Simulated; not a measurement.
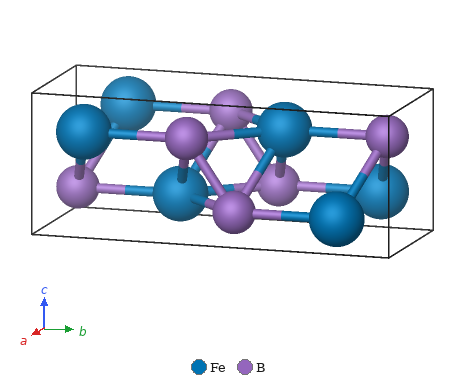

The image is a ball-and-stick drawing of a crystal, viewed slightly off an axis. The frame is the conventional unit cell; atoms at its boundary are shown with their periodic copies.

The cell is given by a = 2.905 Å, b = 7.584 Å, c = 2.921 Å, α = 90.00°, β = 90.00°, γ = 90.00°.

Counted as bonded: B–B up to 1.95 Å, B–Fe up to 2.70 Å (cut-off distances).

Determine the stoichiometry.

FeB. The cell holds 4 Fe, 4 B, counting shared atoms by their share.

To which lattice type does it belong?

Base-centred orthorhombic.

Give the space group.

Cmcm (No. 63), with Fe on 4c and B on 4c.

Describe the bonded network.

The bonds build a three-dimensional framework.

The structure was taken from a structure listed in the Materials Project. Earlier steps of the study may have refined or changed the cell and positions. It was set up as input for a calculation with the program.

The PBE single point behind this (8 atoms in its input) lasted 8.3 s of wall time on one thread of Arm Neoverse V1, with a peak memory of 0.22 GiB. The host was shared with other jobs. The program was a development build.
